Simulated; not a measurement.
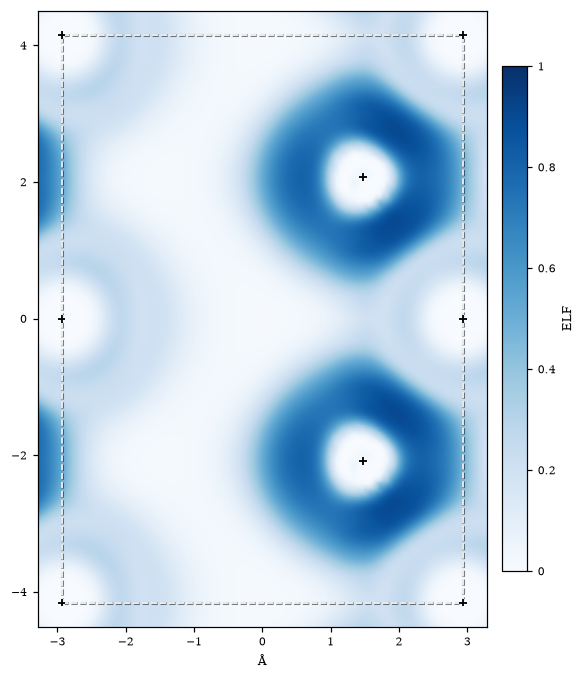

The ELF on a plane through atoms (crosses mark nuclei in the plane).

These are results of DFT PBEsol, scalar-relativistic, plane waves, PAW, not measurements.

Candidates:
A. Al (slab), a = 17.04 Å, b = 2.84 Å, c = 21.27 Å, α = 90.00°, β = 90.00°, γ = 120.00°. Computed without spin polarisation.
B. Si32Au (cell charge +1, with a compensating background) (cell with a defect), a = 9.41 Å, b = 9.41 Å, c = 9.41 Å, α = 109.47°, β = 109.47°, γ = 109.47°. 
C. InP, a = 5.88 Å, b = 5.88 Å, c = 5.88 Å, α = 90.00°, β = 90.00°, γ = 90.00°. Space group F-43m.

### Which candidate gave the map?

Candidate C: InP on the (011) plane of the conventional cell, which holds In and P. In–P (2.55 Å): the ELF peaks at about 0.90 in the valence shell of P, 0.8 Å from its nucleus, and is about 0.55 at the midpoint.

Time and hardware: 3 timed runs behind this (inputs of 2 to 33 atoms) took 15 to 44 s of wall time each, on 1 to 8 threads of Arm Neoverse N1 or Intel Xeon 6975P-C (Granite Rapids). The hosts were shared, and the program was a development build.
